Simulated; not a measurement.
# TaN: a changed input and its effect

System: TaN (4 atoms in the cell).
Method of the first run: DFT, PBE, plane waves, PAW, spin-polarised.

The structure derives from an entry of the Crystallography Open Database. Text and figures count atoms from 1; the logs count them from 0 in places.

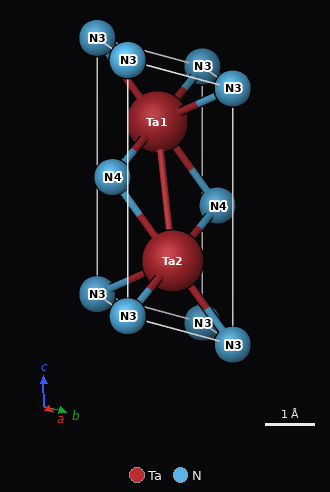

**Figure 1.** The structure (ball-and-stick view of the reduced cell, seen slightly off an axis; atoms are numbered from 1 in the order of the input). An atom can appear more than once, as a periodic image. Near neighbours in the periodic cell (some may lie outside the picture): Ta has 6 N at 2.21 Å and 12 Ta at 3.12 to 3.13 Å; N has 6 Ta at 2.21 Å.

### Input, the first run
```yaml
crystal:
  lattice:
    - [-0.0002691913, -2.2132582293, -2.2132200711]
    - [-2.213880664, 0.0007065416, -2.2142069137]
    - [2.1924264348, 2.1941848354, -4.4069427058]
  atoms:
    - { symbol: Ta, position: [0.7499947476, 0.7499988407, 0.7500015162] }
    - { symbol: Ta, position: [0.2500059571, 0.2500018173, 0.2499988785] }
    - { symbol: "N", position: [-3.9798e-06, -6.929e-07, 2.3767e-06] }
    - { symbol: "N", position: [0.5000032751, 0.5000000348, 0.4999972286] }
basis:
  ecutwfc: 420
kpoints:
  mp_grid: { grid: [12, 12, 12] }
hamiltonian:
  xc: pbe
scf:
  occupations: { method: gaussian, width: 0.15 }
  convergence: { dr2_threshold: 1.0e-11 }
output:
  forces: true
  eigenvalues: true
  stress: true
magnetization:
  spin_polarized: true
```

Launched with:
```bash
dft run input.yaml --threads 2 --pin off --max-ram 5120MiB --backend cpu --events-out ev --progress --plain --runs-dir out
```

Hardware: 2 threads of Intel Xeon @ 2.50GHz (Skylake/Cascade Lake), 32 GiB of memory available, shared host.

### Output, shortened to warnings, some set-up lines, iterations and results (the first run)
```
Warning: the atoms were moved onto the symmetric positions of the space group found under crystal.symmetry.tolerance 1.0e-5 (fractional; no operation is sought that the atoms, as they stand in a round, miss by more than twice it, and no atom is moved by as much as it), and the run uses the moved positions. Before a round's move an operation carried an atom to 4.18e-5 Å from where it should land, …
Basis set: ecut = 420 eV, 821 PW (Γ), exchange–correlation on 48×48×80 points (8 copies of the dense FFT grid, shifted against one another)
Symmetry: 4 space group operations
k-points: 868 of 1728
Initial density: superposition of atomic densities (chi_scale 0.1, normalization cell, long waves kept (reshape's long-wave potential 0.00 eV rms))
[...]
SCF iter   1: F=—  HF=-20636.059254 eV  |F-HF|=—  |Δ(HF+E_count)|=         —  Δρ=2.66e-2 (↑2.66e-2 ↓2.66e-2)  dr2=1.29e0  dr2_m=0.00e0  M=0.000 μB ∫|m|=0.000 μB  β_m=0.30  …
SCF iter   2: F=—  HF=-20634.063983 eV  |F-HF|=—  |Δ(HF+E_count)|=    2.00e0  Δρ=3.85e-2 (↑3.73e-2 ↓3.85e-2)  dr2=3.05e-1  dr2_m=4.70e-1  M=2.409 μB ∫|m|=2.409 μB  …
SCF iter   3: F=—  HF=-20635.585408 eV  |F-HF|=—  |Δ(HF+E_count)|=         —  Δρ=3.18e-2 (↑3.18e-2 ↓3.11e-2)  dr2=3.98e-1  dr2_m=2.77e-1  M=0.555 μB ∫|m|=0.555 μB  β_m=0.30  …
SCF iter   4: F=—  HF=-20635.667682 eV  |F-HF|=—  |Δ(HF+E_count)|=   8.23e-2  Δρ=2.44e-2 (↑2.44e-2 ↓2.24e-2)  dr2=1.49e-1  dr2_m=1.58e-1  M=0.453 μB ∫|m|=0.453 μB  β_m=0.63  …
SCF iter   5: F=—  HF=-20635.832722 eV  |F-HF|=—  |Δ(HF+E_count)|=   1.65e-1  Δρ=5.91e-3 (↑5.91e-3 ↓5.07e-3)  dr2=1.13e-2  dr2_m=9.08e-3  M=0.143 μB ∫|m|=0.144 μB  β_m=0.68  …
SCF iter   6: F=—  HF=-20635.845022 eV  |F-HF|=—  |Δ(HF+E_count)|=   1.23e-2  Δρ=1.24e-3 (↑1.24e-3 ↓1.06e-3)  dr2=1.92e-4  dr2_m=4.55e-4  M=0.033 μB ∫|m|=0.042 μB  β_m=0.84  …
SCF iter   7: F=—  HF=-20635.846052 eV  |F-HF|=—  |Δ(HF+E_count)|=         —  Δρ=1.03e-4 (↑1.03e-4 ↓1.03e-4)  dr2=1.20e-5  dr2_m=0.00e0  M=0.000 μB ∫|m|=0.000 μB  β_m=0.84  …
SCF iter   8: F=—  HF=-20635.846046 eV  |F-HF|=—  |Δ(HF+E_count)|=   6.50e-6  Δρ=4.49e-5 (↑4.49e-5 ↓4.49e-5)  dr2=1.33e-6  dr2_m=0.00e0  M=0.000 μB ∫|m|=0.000 μB  β_m=0.89  …
SCF iter   9: F=—  HF=-20635.846046 eV  |F-HF|=—  |Δ(HF+E_count)|=   1.23e-8  Δρ=1.63e-5 (↑1.63e-5 ↓1.63e-5)  dr2=5.02e-7  dr2_m=0.00e0  M=0.000 μB ∫|m|=0.000 μB  β_m=0.87  …
SCF iter  10: F=—  HF=-20635.846045 eV  |F-HF|=—  |Δ(HF+E_count)|=   6.53e-8  Δρ=1.74e-6 (↑1.74e-6 ↓1.74e-6)  dr2=3.29e-9  dr2_m=0.00e0  M=0.000 μB ∫|m|=0.000 μB  β_m=0.93  …
SCF iter  11: F=—  HF=-20635.846045 eV  |F-HF|=—  |Δ(HF+E_count)|=  4.07e-10  Δρ=2.34e-7 (↑2.34e-7 ↓2.34e-7)  dr2=6.35e-11  dr2_m=0.00e0  M=0.000 μB ∫|m|=0.000 μB  β_m=0.97  …
SCF iter  12: F=-20635.846045 eV  HF=-20635.846045 eV  |F-HF|=1.46e-11  |Δ(HF+E_count)|=  7.28e-12  Δρ=4.07e-8 (↑4.07e-8 ↓4.07e-8)  dr2=1.90e-12  dr2_m=0.00e0  M=0.000 μB …
SCF 1 converged in 12 iterations: F = -20635.846045 eV  dr2 = 1.90e-12
SCF converged after 12 iterations
Magnetization: 0.0000 μB (18.0000 up, 18.0000 down)
Absolute magnetization: 0.0000 μB (∫|ρ↑−ρ↓|)
Spin contamination: 0.0000 ħ² per cell (⟨S²⟩ above its minimum at these occupations)
Per-site moments (μB) at R_I (Å): [(0.0, 0.9109911117062591), (0.0, 0.9109911117062591), (0.0, 0.9109911117062591), (0.0, 0.9109911117062591)]
Free energy (F): -20635.846045 eV
Harris-Foulkes:  -20635.846045 eV  (|F-HF|=1.46e-11)
Internal energy: -20635.825499 eV  (E = F + TS)
E sigma→0 (E₀):  -20635.835772 eV
Entropy (-TS):   -0.020547 eV (-5.137 meV/atom)
Fermi energy:    21.385794 eV
--- Per-component energies (eV) ---
  E_band       = -98.286533
  E_kinetic    = 1000.828675
  E_local      = -1184.236017  (includes V_loc(G=0)·N_el)
  E_nonlocal   = 119.644182
  E_hartree    = 397.751050
  E_xc         = -559.915466
  E_vxc        = -564.848387  (∫ρ·V_xc dr)
  E_paw        = -17048.451641  (= ΣΔE_a)
  E_vpaw       = -265.177387  (= ΣTr[D̂ρ^β])
  E_aug_tail   = 0.000314  (compensation charges beyond the density's cutoff)
  E_ewald      = -3361.446596
  E_smearing   = -0.020547  (= −TS)
  E_closure    = 0.000000  (closes the sum)
  Σ components = -20635.846045   (vs F -20635.846045, Δ=0.00e0)
--- Forces (eV/Å), atoms counted from 1 ---
  atom   1  Ta     0.00000000     0.00000000     0.00000000
  atom   2  Ta     0.00000000    -0.00000000     0.00000000
  atom   3  N      0.00000000     0.00000000    -0.00000000
  atom   4  N      0.00000000     0.00000000     0.00000000
  max |Σ_I F_I| component: 4.89e-29 eV/Å
--- Stress (GPa, compression-positive) ---
        0.029649       0.005458      -0.020803
        0.005458      -0.017519       0.026898
       -0.020803       0.026898      -0.001055
  P = ⅓ Tr σ = 0.0037 GPa (0.037 kbar)
```

For the second run the input was changed thus:
```diff
-    - [-0.0002691913, -2.2132582293, -2.2132200711]
-    - [-2.213880664, 0.0007065416, -2.2142069137]
-    - [2.1924264348, 2.1941848354, -4.4069427058]
+    - [-0.0332926947, -2.1152749215, -2.1346337845]
+    - [-2.3644568434, 0.0650070722, -2.2329335514]
+    - [2.1510018725, 2.1967192513, -4.3174192043]
-    - { symbol: Ta, position: [0.7499947476, 0.7499988407, 0.7500015162] }
-    - { symbol: Ta, position: [0.2500059571, 0.2500018173, 0.2499988785] }
-    - { symbol: "N", position: [-3.9798e-06, -6.929e-07, 2.3767e-06] }
-    - { symbol: "N", position: [0.5000032751, 0.5000000348, 0.4999972286] }
+    - { symbol: Ta, position: [0.7478756938, 0.7505255631, 0.7477448984] }
+    - { symbol: Ta, position: [0.2504670138, 0.2480369121, 0.2524970007] }
+    - { symbol: "N", position: [0.0083915197, -0.0079558555, 0.0015165075] }
+    - { symbol: "N", position: [0.4932657727, 0.5093933803, 0.4982415934] }
-  convergence: { dr2_threshold: 1.0e-11 }
-magnetization:
-  spin_polarized: true
+  write_density: true
+  write_potential: true
+  elf: true
+  volumetric_format: npy
```

What does this change do to the results?

With the same functional and potentials, the second run lies 56.6 meV per atom higher. The pressure goes from 0.00 to 4.53 GPa. The largest force goes from 0.000 to 0.393 eV/Å. The volume per atom goes from 10.77 to 10.75 Å³. The SCF takes 6 iterations against 12. The plane waves at Γ go from 821 to 837. The two runs start from different initial densities, which also moves the count.

### Output, shortened to warnings, some set-up lines, iterations and results (the second run)
```
Basis set: ecut = 420 eV, 837 PW (Γ), exchange–correlation on 48×48×72 points (8 copies of the dense FFT grid, shifted against one another)
Symmetry: 1 space group operations
k-points: 868 of 1728 (time reversal used)
Initial density: superposition of atomic densities (neutral atoms: chi_scale 0, normalization atom), corrected by the library's trained network
[...]
SCF iter   1: F=—  HF=-20635.619758 eV  |F-HF|=—  |Δ(HF+E_count)|=         —  Δρ=3.29e-3  dr2=2.17e-3  ethr=1.77e-3  ⟨swp⟩=5.0  Hψ=181777  notcnv=0
SCF iter   2: F=—  HF=-20635.619420 eV  |F-HF|=—  |Δ(HF+E_count)|=   3.38e-4  Δρ=1.88e-3  dr2=8.12e-4  ethr=6.02e-6  ⟨swp⟩=1.9  Hψ=33508  notcnv=0
SCF iter   3: F=—  HF=-20635.619481 eV  |F-HF|=—  |Δ(HF+E_count)|=   6.13e-5  Δρ=2.40e-4  dr2=1.83e-5  ethr=2.26e-6  ⟨swp⟩=2.1  Hψ=29645  notcnv=0
SCF iter   4: F=—  HF=-20635.619511 eV  |F-HF|=—  |Δ(HF+E_count)|=   2.95e-5  Δρ=1.00e-4  dr2=3.43e-6  ethr=5.08e-8  ⟨swp⟩=2.2  Hψ=34827  notcnv=0
SCF iter   5: F=—  HF=-20635.619511 eV  |F-HF|=—  |Δ(HF+E_count)|=   2.65e-7  Δρ=1.40e-5  dr2=1.30e-7  ethr=9.53e-9  ⟨swp⟩=2.8  Hψ=33601  notcnv=0
SCF iter   6: F=-20635.619511 eV  HF=-20635.619511 eV  |F-HF|=4.58e-9  |Δ(HF+E_count)|=   2.21e-8  Δρ=4.14e-6  dr2=7.29e-9  ethr=2.78e-10  ⟨swp⟩=11.1  Hψ=129881  notcnv=0
SCF 1 converged in 6 iterations: F = -20635.619511 eV  dr2 = 7.29e-9
SCF converged after 6 iterations
Free energy (F): -20635.619511 eV
Harris-Foulkes:  -20635.619511 eV  (|F-HF|=4.58e-9)
Internal energy: -20635.599599 eV  (E = F + TS)
E sigma→0 (E₀):  -20635.609555 eV
Entropy (-TS):   -0.019912 eV (-4.978 meV/atom)
Fermi energy:    21.394378 eV
--- Per-component energies (eV) ---
  E_band       = -96.368501
  E_kinetic    = 1002.110826
  E_local      = -1188.645481  (includes V_loc(G=0)·N_el)
  E_nonlocal   = 120.138762
  E_hartree    = 400.374297
  E_xc         = -560.258727
  E_vxc        = -565.289855  (∫ρ·V_xc dr)
  E_paw        = -17048.671346  (= ΣΔE_a)
  E_vpaw       = -265.431122  (= ΣTr[D̂ρ^β])
  E_aug_tail   = 0.000519  (compensation charges beyond the density's cutoff)
  E_ewald      = -3360.648449
  E_smearing   = -0.019912  (= −TS)
  E_closure    = 0.000000  (closes the sum)
  Σ components = -20635.619511   (vs F -20635.619511, Δ=0.00e0)
--- Forces (eV/Å), atoms counted from 1 ---
  atom   1  Ta    -0.00273550     0.01328211    -0.15077433
  atom   2  Ta    -0.03706099    -0.08269565     0.04104705
  atom   3  N     -0.19266382     0.31768855     0.12756557
  atom   4  N      0.23245925    -0.24827412    -0.01783695
  max |Σ_I F_I| component: 1.34e-6 eV/Å
--- Stress (GPa, compression-positive) ---
      -13.284315       1.142481      -2.269604
        1.142481      16.114147       2.913803
       -2.269604       2.913803      10.770300
  P = ⅓ Tr σ = 4.5334 GPa (45.334 kbar)
```

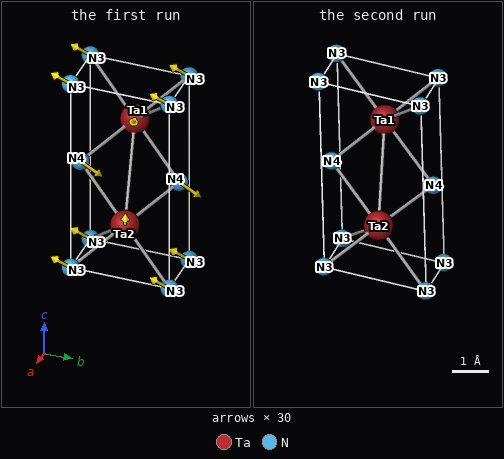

**Figure 2.** The two input geometries at one scale (ball-and-stick view of the reduced cell, seen slightly off an axis). The yellow arrows on the first give the shifts of the atoms relative to the cell, with their mean removed, magnified 30 times. The largest move relative to the cell is that of N4, 0.028 Å. Largest moves by element: N 0.028 Å, Ta 0.014 Å. (The mean shift of all atoms is removed.) The drawn cell changes as follows: a 3.130 → 3.005 Å (−4.0 %), b 3.131 → 3.193 Å (+2.0 %), c 5.388 → 5.411 Å (+0.4 %), α 106.9° → 109.2°, β 90.0° → 90.7°, γ 120.0° → 116.8°; the volume changes by −0.2 %. Among the contacts that change: Ta1–Ta1 3.130 → 3.005 Å, Ta1–N3 2.208 → 2.331 Å, Ta1–N4 2.208 → 2.324 Å, Ta2–N3 2.208 → 2.292 Å.

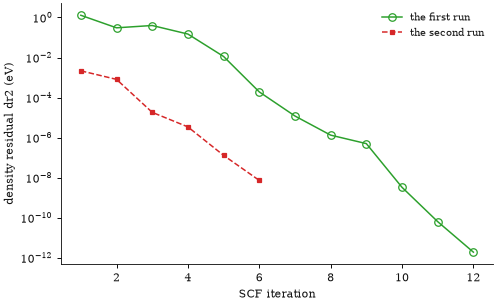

**Figure 3.** Convergence of the two runs: density residual dr2 against the SCF iteration. The first run takes 12 iterations in all, and the second run takes 6.

### The two runs side by side

```tsv
quantity	the first run	the second run
outcome	converged	converged
free energy per atom (eV)	−5158.9615	−5158.9049
energy per atom, smearing taken to zero (eV)	−5158.9589	−5158.9024
gap on the mesh (eV)	0.00	0.00
net moment of the cell (μB)	0.00	–
absolute moment of the cell (μB)	0.00	–
pressure (GPa)	0.00	4.53
volume per atom (Å³)	10.77	10.75
largest force (eV/Å)	0.000	0.393
SCF iterations	12	6
irreducible k-points	868	868
plane waves at Γ	821	837
wall time (shared host)	44 s	52 s
```

For both runs: Spin–orbit coupling is left out, which matters for Ta. For the first run: Warnings: spin is on but no starting moments are given; the structure was made exactly symmetric.
